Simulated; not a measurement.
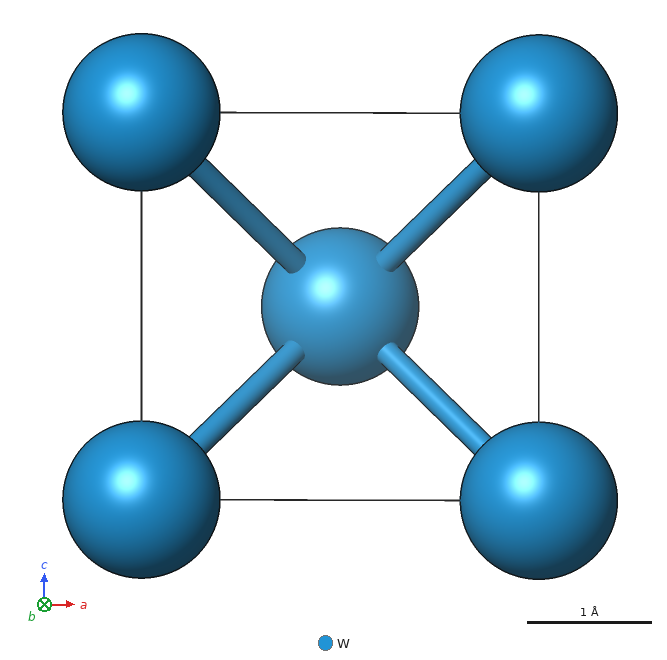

The crystal in a ball-and-stick representation, seen along the b axis. One drawn cell (a repeat of the simulation cell) is framed, with atoms on its boundary repeated.

The lattice constants are a = 3.22 Å, b = 3.20 Å, c = 3.13 Å, α = 92.05°, β = 90.28°, γ = 86.88°.

Contacts drawn as bonds: W–W up to 3.00 Å (cut-off distances).

The composition is W.

Q: How many neighbours does W have, and of what kind?

A: Eight W in a distorted cubic arrangement at about 2.7 to 2.8 Å. Not all metal-metal contacts are counted.

Q: Describe the bonded network.

A: The bonds build a three-dimensional framework.

Q: What is the undistorted parent?

A: Strictly the space group is P-1 (No. 2, within 0.01 Å). It is a distorted form of a body-centred cubic structure, space group Im-3m (No. 229) within 0.25 Å: body-centred cubic (W type).

The model was built from a measured structure from the Crystallography Open Database. The cell was then strained or its atoms displaced on purpose. The atoms were relaxed in a fixed cell with DFT PBE, scalar-relativistic, plane waves, PAW.

Time and hardware: the PBE relaxation behind this needed 46 s on one thread of AMD EPYC (Zen 3), with a peak memory of 0.56 GiB. Launch command: `dft run input.yaml --threads 1 --pin off --max-ram 2560MiB --backend cpu --events-out ev --progress --plain --runs-dir out`. The host was shared with other jobs. The program was a development build.
